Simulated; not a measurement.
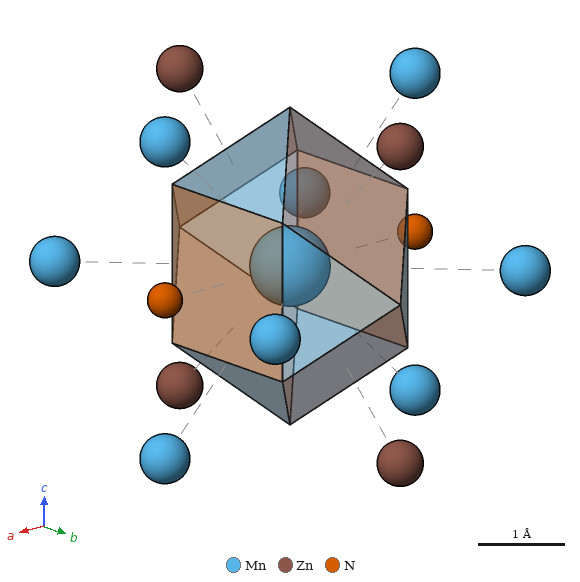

Voronoi–Dirichlet polyhedron, computed geometrically; every face belongs to one neighbour and no atomic radii are used. Central atom: Mn (3c) in Mn3ZnN; faces take the colour of the neighbour behind them. Source: a calculation's input that goes back to an entry of the Crystallography Open Database (an earlier step may have relaxed or displaced it).

Mn3ZnN, space group Pm-3m (No. 221), a = 3.902 Å, b = 3.902 Å, c = 3.902 Å, α = 90.00°, β = 90.00°, γ = 90.00°

```
site  Wyckoff       x       y       z
  Mn       3c  0.0000  0.5000  0.5000
  Zn       1a  0.0000  0.0000  0.0000
   N       1b  0.5000  0.5000  0.5000
```

Question: How many faces does the cell have, and of which kinds?

Answer: 14 faces, index ⟨8,6,0,0⟩: topologically a cuboctahedron.

Question: Which neighbours share a face with the central atom?

Answer: 8 Mn (33 % of the solid angle), 4 Zn (33 % of the solid angle) and 2 N (33 % of the solid angle).

Timing: the PBE single point behind this (5 atoms in its input) took 14 s (wall time) on 2 threads (processor not recorded). The program was a development build.
